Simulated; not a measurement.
```yaml
crystal:
  lattice:
    - [5.19529, 0.00000, 0.00000]
    - [0.00000, 5.19529, 0.00000]
    - [0.00000, 0.00000, 5.19529]
  atoms:
    - { symbol: Ni, position: [0.00000, 0.00000, 0.00000] }
    - { symbol: Ni, position: [0.50000, 0.50000, 0.00000] }
    - { symbol: Ni, position: [0.50000, 0.00000, 0.50000] }
    - { symbol: Ni, position: [0.00000, 0.50000, 0.50000] }
    - { symbol: Si, position: [0.75000, 0.25000, 0.25000] }
    - { symbol: Si, position: [0.25000, 0.75000, 0.25000] }
    - { symbol: Si, position: [0.25000, 0.25000, 0.75000] }
    - { symbol: Si, position: [0.75000, 0.75000, 0.75000] }
    - { symbol: Si, position: [0.25000, 0.25000, 0.25000] }
    - { symbol: Si, position: [0.75000, 0.75000, 0.25000] }
    - { symbol: Si, position: [0.75000, 0.25000, 0.75000] }
    - { symbol: Si, position: [0.25000, 0.75000, 0.75000] }
```

Space group Fm-3m; the program warned that a starting moment wasn't kept; spin-polarised, but the moments vanished.

The calculation used an electronic-structure code, Kohn-Sham DFT of a periodic cell, RPBE with D3(BJ), built-in PAW.

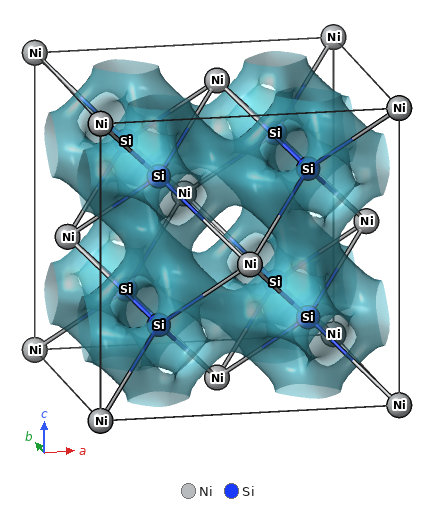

Si₂Ni. Isosurface of the electron localisation function at 0.55 (cyan), seen slightly off an axis. Core shells and regions of very low density are left out. Sticks mark near contacts.

In a PAW calculation such maps are meaningful between the atoms, not at the nuclei.

**Identify the bonds, lone pairs and shells in this picture.**

At this value the surface marks out one network that runs through the whole crystal, counted in one cell of 12 atoms. Regions shared between cells count once.

Values along some short contacts:
Si–Ni (2.25 Å): the ELF peaks at about 0.75 between the atoms.

**Does the calculation make it a metal, or give it a gap?**

It is gapless in this calculation (a metal or semimetal).

Timing: the RPBE+D3(BJ) cell relaxation behind this (3 atoms in its input) took 12 s of wall time on 2 threads of Intel Xeon Platinum 8259CL (Skylake/Cascade Lake), with a peak memory of 0.4 GiB. Launch command: `dft run input.yaml --threads 2 --pin off --max-ram 5632MiB --backend cpu --events-out ev --progress --plain --runs-dir out`. The host was shared with other jobs. The program was a development build.
